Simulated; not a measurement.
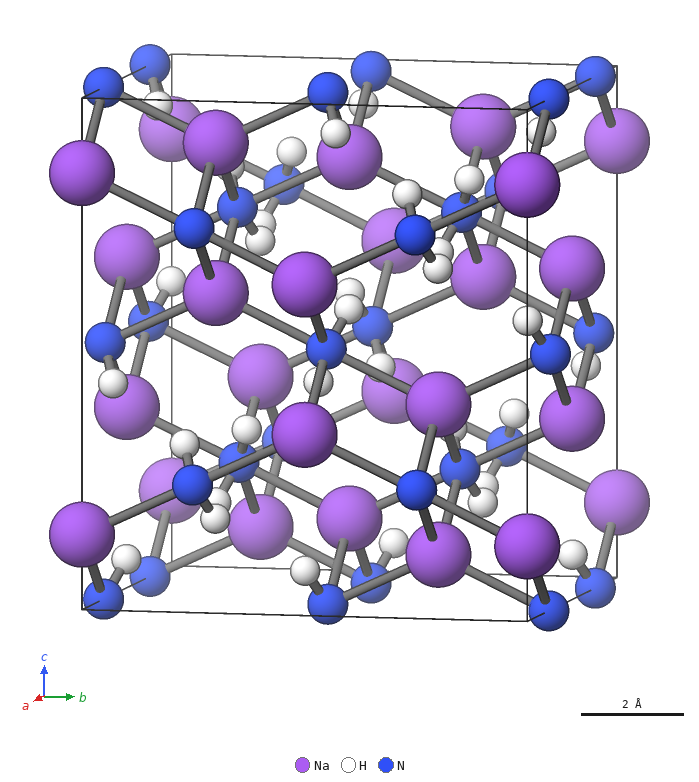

**Figure 1.** The structure (ball-and-stick view of the cell 4 times as large as that of the calculation, set on its symmetry axes, seen slightly off an axis).

NaH2N: field-gradient calculation (part 1 of 2)

NaH2N (Fddd, 16 atoms in the cell), computed with DFT, PBE, plane waves, PAW, no spin polarisation.

The structure derives from a Materials Project entry. Some settings of this run were made unusual or wrong on purpose.

### What the program printed
```
Engine: dft, aarch64-unknown-linux-gnu
Pseudopotentials: kind: paw
Pseudopotential: Na, paw, valence charge 9, recommended cutoff 420 eV (normal), Na.paw
Pseudopotential: H, paw, valence charge 1, recommended cutoff 420 eV (normal), H.paw
Pseudopotential: N, paw, valence charge 5, recommended cutoff 420 eV (normal), N.paw
Functional definition: PBE
  parameter kappa = 0.804
  parameter beta = 0.06672455060314922
  exchange = pbe_x(kappa = kappa, mu = beta*pi^2/3)
  correlation = pbe_c(beta = beta)
Crystal: 16 atoms, lattice volume = 178.271 Å³
Basis set: ecut = 420 eV, 3475 PW (Γ), exchange–correlation on 96×90×80 points (8 copies of the dense FFT grid, shifted against one another)
Bands: 48, of which v1, the nominal top of the filled ones, is band 32 counted from 1 (31 counted from 0)
Symmetry: 8 space group operations
Space group: Fddd (ITA 70), of the structure as read, at distance tolerance 5.6e-5 Å
k-points: 46 of 216
Non-local potential: Na, projectors of the file, l = 0: 3, l = 1: 2, l = 2: 1
Non-local potential: H, projectors of the file, l = 0: 2, l = 1: 1
Non-local potential: N, projectors of the file, l = 0: 2, l = 1: 2, l = 2: 1
PAW form: soft (Blöchl's): semilocal exchange-correlation on the pseudo side does not see the compensation charge
PAW one-centre angular grid: Na, 110 points (default); XC on 64 Gauss nodes
PAW one-centre angular grid: H, 110 points (default); XC on 64 Gauss nodes
PAW one-centre angular grid: N, 110 points (default); XC on 64 Gauss nodes
Initial density: superposition of atomic densities (neutral atoms: chi_scale 0, normalization atom), corrected by the library's trained network
Initial wavefunctions: pseudopotential atomic-orbital guess
Functional: x = pbe(κ = 0.804, μ = 0.2195149727645171), c = pbe(β = 0.06672455060314922)
SCF iter   1: F=—  HF=-7614.210732 eV  |F-HF|=—  |Δ(HF+E_count)|=         —  Δρ=9.06e-4  dr2=6.19e-4  ethr=1.77e-3  ⟨swp⟩=6.2  Hψ=9378  notcnv=0  defer=165
preconditioner: auto → Resta (q_TF=auto, 2.300 Å⁻¹)  ε∞=2.0  [insulator: Δε(μ)=1.998 eV  Ē_g=20.753 eV  σ=0.020 eV  W_gap=1.00  n_scr=34 (ndim 1)  ℏωp=20.8 eV  f_vac=0.151  D(μ)=0.00/eV (n_scr^D=0)  ε∞_Penn≈2.0]
SCF iter   2: F=—  HF=-7614.208256 eV  |F-HF|=—  |Δ(HF+E_count)|=   2.48e-3  Δρ=9.05e-4  dr2=6.52e-4  ethr=9.67e-7  ⟨swp⟩=2.8  Hψ=4204  notcnv=0  defer=393
SCF iter   3: F=—  HF=-7614.208258 eV  |F-HF|=—  |Δ(HF+E_count)|=   2.75e-6  Δρ=9.07e-4  dr2=6.56e-4  ethr=9.67e-7  ⟨swp⟩=1.0  Hψ=1715  notcnv=0  defer=393
SCF iter   4: F=—  HF=-7614.208257 eV  |F-HF|=—  |Δ(HF+E_count)|=   1.89e-6  Δρ=9.04e-4  dr2=6.52e-4  ethr=9.67e-7  ⟨swp⟩=1.0  Hψ=1715  notcnv=0  defer=393
SCF iter   5: F=—  HF=-7614.208259 eV  |F-HF|=—  |Δ(HF+E_count)|=   2.31e-6  Δρ=9.04e-4  dr2=6.52e-4  ethr=9.67e-7  ⟨swp⟩=1.0  Hψ=1715  notcnv=0  defer=393
SCF iter   6: F=—  HF=-7614.208260 eV  |F-HF|=—  |Δ(HF+E_count)|=   7.10e-7  Δρ=9.03e-4  dr2=6.50e-4  ethr=9.67e-7  ⟨swp⟩=1.0  Hψ=1715  notcnv=0  defer=393
SCF iter   7: F=—  HF=-7614.208257 eV  |F-HF|=—  |Δ(HF+E_count)|=   2.29e-6  Δρ=9.02e-4  dr2=6.49e-4  ethr=9.67e-7  ⟨swp⟩=1.0  Hψ=1715  notcnv=0  defer=393
SCF iter   8: F=—  HF=-7614.208255 eV  |F-HF|=—  |Δ(HF+E_count)|=   2.16e-6  Δρ=9.01e-4  dr2=6.47e-4  ethr=9.67e-7  ⟨swp⟩=1.0  Hψ=1715  notcnv=0  defer=393
SCF iter   9: F=—  HF=-7614.208260 eV  |F-HF|=—  |Δ(HF+E_count)|=   4.97e-6  Δρ=9.00e-4  dr2=6.47e-4  ethr=9.67e-7  ⟨swp⟩=1.0  Hψ=1715  notcnv=0  defer=393
SCF iter  10: F=—  HF=-7614.208264 eV  |F-HF|=—  |Δ(HF+E_count)|=   3.38e-6  Δρ=8.99e-4  dr2=6.45e-4  ethr=9.67e-7  ⟨swp⟩=1.0  Hψ=1715  notcnv=0  defer=393
SCF iter  11: F=—  HF=-7614.208262 eV  |F-HF|=—  |Δ(HF+E_count)|=   1.61e-6  Δρ=8.99e-4  dr2=6.44e-4  ethr=9.67e-7  ⟨swp⟩=1.0  Hψ=1715  notcnv=0  defer=393
SCF iter  12: F=—  HF=-7614.208262 eV  |F-HF|=—  |Δ(HF+E_count)|=   7.66e-8  Δρ=8.97e-4  dr2=6.42e-4  ethr=9.67e-7  ⟨swp⟩=1.0  Hψ=1715  notcnv=0  defer=393
SCF iter  13: F=—  HF=-7614.208263 eV  |F-HF|=—  |Δ(HF+E_count)|=   6.11e-7  Δρ=8.97e-4  dr2=6.41e-4  ethr=9.67e-7  ⟨swp⟩=1.0  Hψ=1715  notcnv=0  defer=393
SCF iter  14: F=—  HF=-7614.208263 eV  |F-HF|=—  |Δ(HF+E_count)|=   1.67e-7  Δρ=8.96e-4  dr2=6.40e-4  ethr=9.67e-7  ⟨swp⟩=1.0  Hψ=1715  notcnv=0  defer=393
SCF iter  15: F=—  HF=-7614.208288 eV  |F-HF|=—  |Δ(HF+E_count)|=   2.56e-5  Δρ=8.95e-4  dr2=6.39e-4  ethr=9.67e-7  ⟨swp⟩=1.0  Hψ=1715  notcnv=0  defer=393
SCF iter  16: F=—  HF=-7614.208296 eV  |F-HF|=—  |Δ(HF+E_count)|=   7.25e-6  Δρ=8.94e-4  dr2=6.37e-4  ethr=9.67e-7  ⟨swp⟩=1.0  Hψ=1715  notcnv=0  defer=393
SCF iter  17: F=—  HF=-7614.208297 eV  |F-HF|=—  |Δ(HF+E_count)|=   1.30e-6  Δρ=8.93e-4  dr2=6.36e-4  ethr=9.67e-7  ⟨swp⟩=1.0  Hψ=1715  notcnv=0  defer=393
SCF iter  18: F=—  HF=-7614.208292 eV  |F-HF|=—  |Δ(HF+E_count)|=   4.75e-6  Δρ=8.92e-4  dr2=6.35e-4  ethr=9.67e-7  ⟨swp⟩=1.0  Hψ=1715  notcnv=0  defer=393
SCF iter  19: F=—  HF=-7614.208297 eV  |F-HF|=—  |Δ(HF+E_count)|=   5.00e-6  Δρ=8.91e-4  dr2=6.33e-4  ethr=9.67e-7  ⟨swp⟩=1.0  Hψ=1715  notcnv=0  defer=393
SCF iter  20: F=—  HF=-7614.208298 eV  |F-HF|=—  |Δ(HF+E_count)|=   1.02e-6  Δρ=8.90e-4  dr2=6.32e-4  ethr=9.67e-7  ⟨swp⟩=1.0  Hψ=1715  notcnv=0  defer=393
SCF iter  21: F=—  HF=-7614.208296 eV  |F-HF|=—  |Δ(HF+E_count)|=   2.23e-6  Δρ=8.89e-4  dr2=6.31e-4  ethr=9.67e-7  ⟨swp⟩=1.0  Hψ=1715  notcnv=0  defer=393
SCF iter  22: F=—  HF=-7614.208298 eV  |F-HF|=—  |Δ(HF+E_count)|=   1.83e-6  Δρ=8.88e-4  dr2=6.30e-4  ethr=9.67e-7  ⟨swp⟩=1.0  Hψ=1715  notcnv=0  defer=393
SCF iter  23: F=—  HF=-7614.208298 eV  |F-HF|=—  |Δ(HF+E_count)|=   2.56e-8  Δρ=8.87e-4  dr2=6.28e-4  ethr=9.67e-7  ⟨swp⟩=1.0  Hψ=1715  notcnv=0  defer=393
SCF iter  24: F=—  HF=-7614.208297 eV  |F-HF|=—  |Δ(HF+E_count)|=   7.44e-7  Δρ=8.86e-4  dr2=6.27e-4  ethr=9.67e-7  ⟨swp⟩=1.0  Hψ=1715  notcnv=0  defer=393
SCF iter  25: F=—  HF=-7614.208296 eV  |F-HF|=—  |Δ(HF+E_count)|=   6.19e-7  Δρ=8.86e-4  dr2=6.26e-4  ethr=9.67e-7  ⟨swp⟩=1.0  Hψ=1715  notcnv=0  defer=393
SCF iter  26: F=—  HF=-7614.208300 eV  |F-HF|=—  |Δ(HF+E_count)|=   3.68e-6  Δρ=8.85e-4  dr2=6.25e-4  ethr=9.67e-7  ⟨swp⟩=1.0  Hψ=1715  notcnv=0  defer=393
SCF iter  27: F=—  HF=-7614.208299 eV  |F-HF|=—  |Δ(HF+E_count)|=   5.96e-7  Δρ=8.84e-4  dr2=6.23e-4  ethr=9.67e-7  ⟨swp⟩=1.0  Hψ=1715  notcnv=0  defer=393
SCF iter  28: F=—  HF=-7614.208324 eV  |F-HF|=—  |Δ(HF+E_count)|=   2.50e-5  Δρ=8.83e-4  dr2=6.22e-4  ethr=9.67e-7  ⟨swp⟩=1.0  Hψ=1715  notcnv=0  defer=393
SCF iter  29: F=—  HF=-7614.208330 eV  |F-HF|=—  |Δ(HF+E_count)|=   5.40e-6  Δρ=8.82e-4  dr2=6.21e-4  ethr=9.67e-7  ⟨swp⟩=1.0  Hψ=1715  notcnv=0  defer=393
SCF iter  30: F=—  HF=-7614.208328 eV  |F-HF|=—  |Δ(HF+E_count)|=   1.79e-6  Δρ=8.81e-4  dr2=6.20e-4  ethr=9.67e-7  ⟨swp⟩=1.0  Hψ=1715  notcnv=0  defer=393
SCF iter  31: F=—  HF=-7614.208333 eV  |F-HF|=—  |Δ(HF+E_count)|=   4.54e-6  Δρ=8.80e-4  dr2=6.18e-4  ethr=9.67e-7  ⟨swp⟩=1.0  Hψ=1715  notcnv=0  defer=393
SCF iter  32: F=—  HF=-7614.208333 eV  |F-HF|=—  |Δ(HF+E_count)|=   5.49e-7  Δρ=8.79e-4  dr2=6.17e-4  ethr=9.66e-7  ⟨swp⟩=1.0  Hψ=1715  notcnv=0  defer=393
SCF iter  33: F=—  HF=-7614.208411 eV  |F-HF|=—  |Δ(HF+E_count)|=   7.78e-5  Δρ=8.78e-4  dr2=6.16e-4  ethr=9.64e-7  ⟨swp⟩=8.5  Hψ=8586  notcnv=0
Mixer restart at iter 33: flushing history
iteration 33: the SCF's residuals had fallen too slowly under its mixing. It goes on by minimising its free energy, and can end on another state than longer mixing would; under `scf.algorithm: density_mixing` no SCF does so, but by `scf.convergence.dm_fallback`
SCF iter  34: F=—  HF=-7614.211454 eV  |F-HF|=—  |Δ(HF+E_count)|=   3.04e-3  Δρ=1.86e-4  dr2=3.50e-5  ethr=9.62e-7  ⟨swp⟩=5.8  Hψ=14647  notcnv=0
SCF iter  35: F=—  HF=-7614.211459 eV  |F-HF|=—  |Δ(HF+E_count)|=   4.63e-6  Δρ=4.29e-5  dr2=2.69e-6  ethr=5.47e-8  ⟨swp⟩=3.7  Hψ=8622  notcnv=0
SCF iter  36: F=—  HF=-7614.211458 eV  |F-HF|=—  |Δ(HF+E_count)|=   7.92e-7  Δρ=1.31e-5  dr2=3.11e-7  ethr=4.21e-9  ⟨swp⟩=2.1  Hψ=6395  notcnv=0
SCF iter  37: F=-7614.211458 eV  HF=-7614.211458 eV  |F-HF|=2.55e-9  |Δ(HF+E_count)|=   9.08e-8  Δρ=1.76e-6  dr2=3.73e-9  ethr=1.56e-10  ⟨swp⟩=2.8  Hψ=6976  notcnv=0
SCF iter  38: F=-7614.211458 eV  HF=-7614.211458 eV  |F-HF|=2.55e-9  |Δ(HF+E_count)|=  1.82e-12  Δρ=1.76e-6  dr2=3.72e-9  ethr=5.82e-12  ⟨swp⟩=1.7  Hψ=6688  notcnv=0
SCF 1 converged in 38 iterations: F = -7614.211458 eV  dr2 = 3.72e-9
  greatest PAW one-centre occupation: 0.999 electrons in one spin orbital (limit 2), on the Na atom at site 3 (counted from 0), in its partial waves of l = 0
```

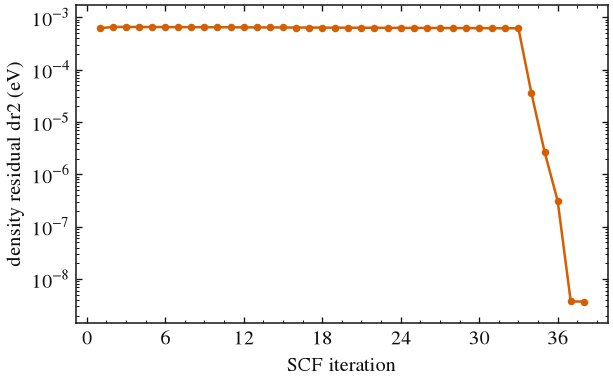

**Figure 2.** Convergence of the self-consistent field: density residual dr2 against the SCF iteration. The residual lingers near 6 × 10⁻⁴ from about step 1 to 33 before it falls again.

```
SCF converged after 38 iterations
Free energy (F): -7614.211458 eV
Harris-Foulkes:  -7614.211458 eV  (|F-HF|=2.55e-9)
Internal energy: -7614.211458 eV  (E = F + TS)
E sigma→0 (E₀):  -7614.211458 eV
Fermi energy:    2.387468 eV
--- Per-component energies (eV) ---
  E_band       = -1028.710482
  E_kinetic    = 1124.763644
  E_local      = -7042.056548  (includes V_loc(G=0)·N_el)
  E_nonlocal   = 657.937096
  E_hartree    = 2537.180978
  E_xc         = -471.524590
  E_vxc        = -602.546491  (∫ρ·V_xc dr)
  E_paw        = -1566.600015  (= ΣΔE_a)
  E_vpaw       = -241.160087  (= ΣTr[D̂ρ^β])
  E_aug_tail   = -0.009891  (compensation charges beyond the density's cutoff)
  E_ewald      = -2853.902131
  E_smearing   = -0.000000  (= −TS)
  E_closure    = -0.000000  (closes the sum)
  Σ components = -7614.211458   (vs F -7614.211458, Δ=0.00e0)
--- Forces (eV/Å), atoms counted from 1 ---
  atom   1  Na    -0.00000000     0.00000000     0.04831664
  atom   2  Na     0.00000000    -0.00000000    -0.04831664
  atom   3  Na     0.00000000     0.00000000    -0.04831664
  atom   4  Na    -0.00000000    -0.00000000     0.04831664
  atom   5  H      0.12537390    -0.07920881    -0.14896116
  atom   6  H     -0.12537390     0.07920881    -0.14896116
  atom   7  H     -0.12537390     0.07920881     0.14896116
  atom   8  H      0.12537390    -0.07920881     0.14896116
  atom   9  H     -0.12537390    -0.07920881     0.14896116
  atom  10  H      0.12537390     0.07920881     0.14896116
  atom  11  H      0.12537390     0.07920881    -0.14896116
  atom  12  H     -0.12537390    -0.07920881    -0.14896116
  atom  13  N     -0.14262764     0.00000000     0.00000000
  atom  14  N      0.14262764    -0.00000000    -0.00000000
  atom  15  N      0.14262764    -0.00000000    -0.00000000
  atom  16  N     -0.14262764     0.00000000     0.00000000
  max |Σ_I F_I| component: 2.78e-17 eV/Å
```

Of two timed runs behind this (inputs of 16 atoms), the shorter took 29 s of wall time and the longer 2.3 min, on one thread of Arm Neoverse V1. Launch command: `dft run input.yaml --threads 1 --pin off --max-ram 2560MiB --backend cpu --events-out ev --progress --plain --runs-dir out`. The hosts were shared, so the times are rough. The program was a development build.
